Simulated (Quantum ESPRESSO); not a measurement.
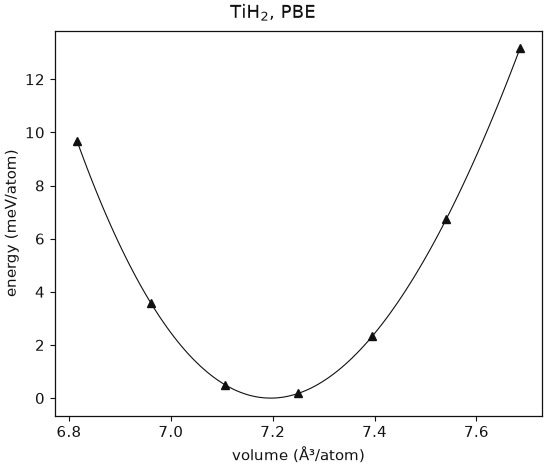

Calculation (Quantum ESPRESSO 7.5): plane-wave DFT, no spin polarisation; energies at scaled volumes of the given cell, shape and fractions fixed, counted from the fit's minimum, third-order Birch-Murnaghan fit. Level: PBE.

- k mesh: 12×12×12
- occupations: Fermi–Dirac
- smearing width: 0.05 eV
- potentials: SSSP 1.3 efficiency PBE
- wave cutoff: 816.3 eV
- density cutoff: 6531 eV

Structure:
```cif
data_structure
_symmetry_space_group_name_H-M 'P 1'
_symmetry_Int_Tables_number 1
_cell_length_a 3.1064
_cell_length_b 3.1064
_cell_length_c 3.1064
_cell_angle_alpha 118.146
_cell_angle_beta 118.146
_cell_angle_gamma 93.243
_cell_volume 21.75
loop_
_atom_site_label
_atom_site_type_symbol
_atom_site_fract_x
_atom_site_fract_y
_atom_site_fract_z
_atom_site_occupancy
Ti1 Ti 0.00000 0.00000 0.00000 1
H1 H 0.25000 0.75000 0.50000 1
H2 H 0.75000 0.25000 0.50000 1
```

Energy against volume for TiH₂, space group I4/mmm (No. 139).

A third-order Birch–Murnaghan fit gives V0 = 7.20 Å³/atom, B0 = 141 GPa and B′ = 4.0. The energy is 9.68 meV/atom at volume 6.8155 Å³/atom and 13.17 meV/atom at 7.6856 Å³/atom; the lowest computed point is at volume 7.2505 Å³/atom (0.18 meV/atom), and no other minimum shows.

Limits of the calculation: the atomic fractions, and in a volume scan the shape, are frozen while scaling, which makes layered, chain and framework solids too stiff.

Input of the run:
```
&CONTROL
  calculation = 'scf'
  prefix = 'pwscf'
  outdir = './tmp'
  pseudo_dir = './pseudo'
  tprnfor = .true.
  tstress = .true.
  disk_io = 'nowf'
/
&SYSTEM
  ibrav = 0
  nat = 3
  ntyp = 2
  ecutwfc = 60
  ecutrho = 480
  nbnd = 13
  occupations = 'smearing'
  smearing = 'fd'
  degauss = 0.00367493
/
&ELECTRONS
  conv_thr = 6d-10
  electron_maxstep = 120
  mixing_beta = 0.5
/
ATOMIC_SPECIES
Ti    47.8670 ti_pbe_v1.4.uspp.F.UPF
H      1.0080 H.pbe-rrkjus_psl.1.0.0.UPF
CELL_PARAMETERS angstrom
  -1.5965000000    1.5965000000    2.1335000000
   1.5965000000   -1.5965000000    2.1335000000
   1.5965000000    1.5965000000   -2.1335000000
ATOMIC_POSITIONS crystal
Ti     0.0000000000    0.0000000000    0.0000000000
H      0.2500000000    0.7500000000    0.5000000000
H      0.7500000000    0.2500000000    0.5000000000
K_POINTS automatic
12 12 12 0 0 0
```

Launched with:
```bash
OMP_NUM_THREADS=1 pw.x -in pw.in > pw.out
```

Run time: the PBE equation of state behind this (3 atoms in its input) took 2.5 min of wall time on one thread of Intel Xeon 6975P-C (Granite Rapids). The host was shared with other jobs.
